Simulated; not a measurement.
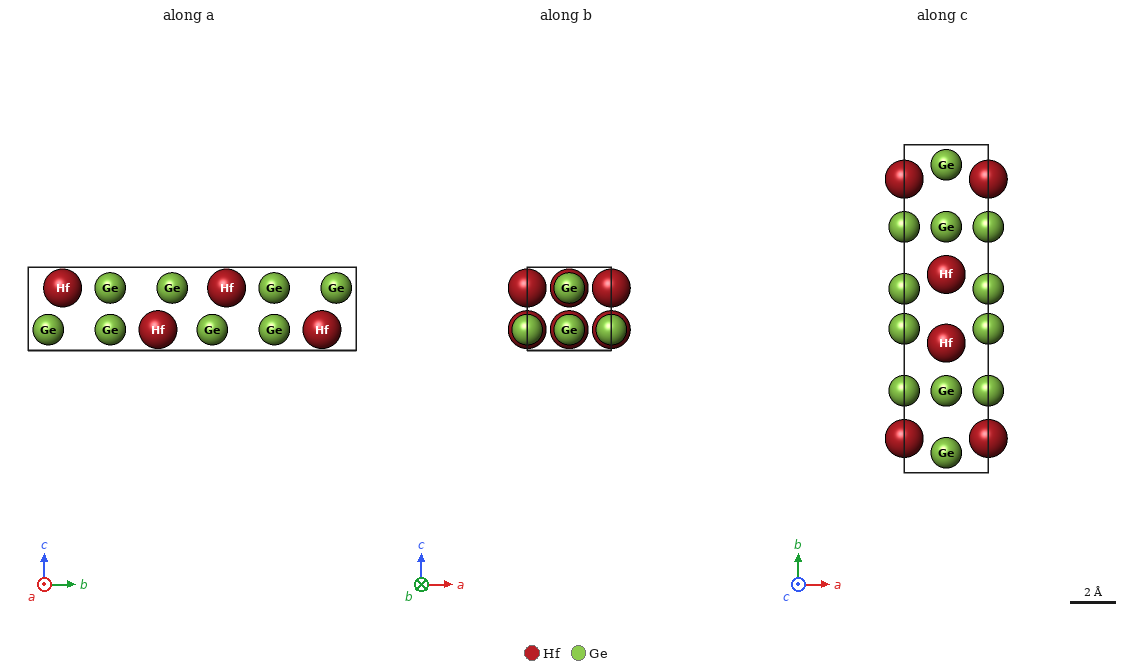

View along the a axis, along the b axis and along the c axis, drawn as a spheres-only model. The lines enclose the conventional unit cell; boundary atoms appear with their images.

The box has a = 3.78 Å, b = 14.75 Å, c = 3.75 Å, α = 90.00°, β = 90.00°, γ = 90.00°.

> Determine the stoichiometry.

HfGe₂. The cell holds 4 Hf, 8 Ge, counting shared atoms by their share.

> What are the crystal system and the lattice centring?

Base-centred orthorhombic.

> State the space group and its number.

Cmcm (No. 63), with Hf on 4c, Ge on 4c and Ge on 4c.

The structure comes from a structure as deposited in the Crystallography Open Database. Earlier steps of the study may have refined or changed the cell and positions. It was the input of a calculation with the program.

Timing: the PBEsol single point behind this (12 atoms in its input) took 3.3 min of wall time on 2 threads of Arm Neoverse V2, with a peak memory of 2.6 GiB. The host was shared, and the program was a development build.
